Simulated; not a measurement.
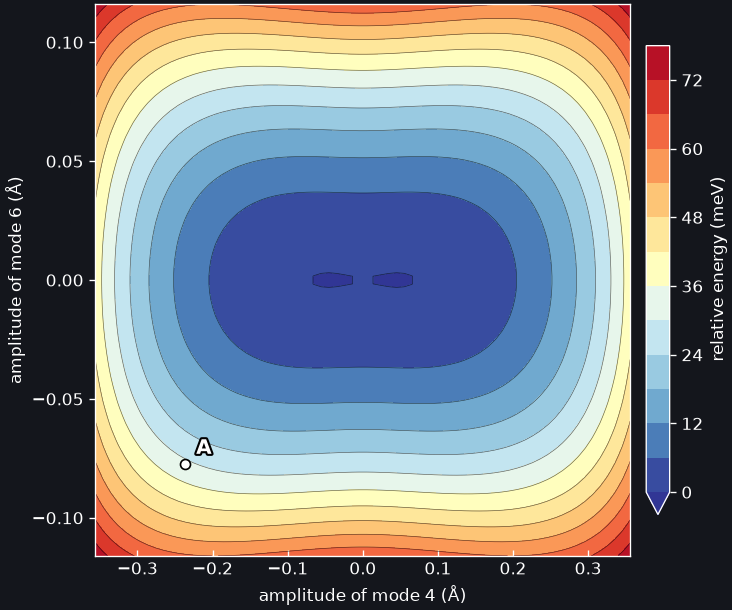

GaSb (Immm, No. 71; 2 atoms in the cell). The energy is mapped over two normal modes frozen in (zone-centre modes of the 2-atom cell of this scan). The first coordinate is: amplitude of mode 4 (3 cm⁻¹), largest displacement; the second: amplitude of mode 6 (148 cm⁻¹), largest displacement. Nothing is relaxed (the cell and all other modes fixed). Grid: 7 × 7 points; 16 points were computed and 33 follow by symmetry. Points are written as (first, second). All energies are given in meV per cell relative to the lowest grid point. Method: DFT PBEsol, scalar-relativistic, plane waves, PAW. Settings: cutoff 420 eV, k-mesh 16×16×16, gaussian smearing 0.15 eV, no spin polarisation.

In the figure: filled contours, the point A. Between grid points the surface is interpolated.

### Which way does the force act at A, and how strong is it?

A, at (−0.237 Å, −0.077 Å), is not a stationary point. The computed force is 99.3 meV for each Å towards larger values of the first coordinate and 580 meV for each Å towards larger values of the second coordinate.

PAW datasets: the set soft_1.

Time and hardware: the run behind this (2 atoms in its input) took 20 min of wall time on 2 threads of Arm Neoverse N1. The command was `dft run input.yaml --threads 2 --pin off --max-ram 4096MiB --backend cpu --events-out ev --progress --plain --runs-dir out`. The host was shared with other jobs. The program was a development build.
